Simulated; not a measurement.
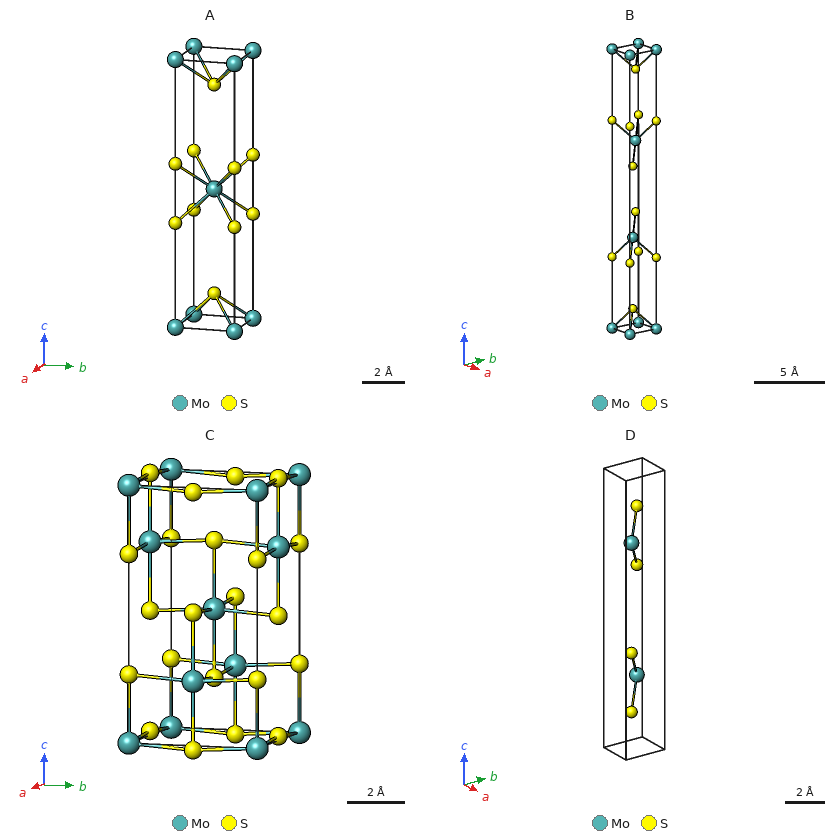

Four structures of MoS2, each relaxed to rest (conventional cells in solid outline, small ones repeated, each panel with its own scale). Method: DFT PBE, scalar-relativistic, plane waves, PAW, without spin polarisation.

> Give the type and space group of each panel.

A: 6 atoms a cell on a body-centred tetragonal lattice, I4/mmm; B: cadmium chloride (CdCl₂) type, R-3m; C: 12 atoms a cell on a body-centred tetragonal lattice, I4_1/amd; D: 2H molybdenite (MoS₂) type, P6_3/mmc.

> Rank them by energy, lowest first.

D, then B (+277 meV/atom), A (+410 meV/atom) and C (+568 meV/atom), energies at zero smearing.

> Collect the results in a table.

| panel | structure | E − E(lowest) (meV/atom) | volume (Å³/atom) | gap (eV) |
| --- | --- | --- | --- | --- |
| D | P6_3/mmc | 0 | 21.7 | 1.66 |
| B | R-3m | 277 | 19.9 | metal |
| A | I4/mmm | 410 | 19.1 | metal |
| C | I4_1/amd | 568 | 17.5 | metal |

Some of these may be structure types tried for this composition rather than known phases, and the most stable form need not be among them. Gaps are taken on the k-mesh, the band path or extra points of each run.

Wall time of the runs: PBE single point (66 atoms), 5.1 s on 8 threads; PBE cell relaxation (3 runs, 3 to 6 atoms), 2.7 to 7.8 min each on one thread. They ran on various AMD EPYC, Arm Neoverse and Intel Xeon processors. This isn't a like-for-like benchmark. The hosts were shared with other jobs. The program was a development build.
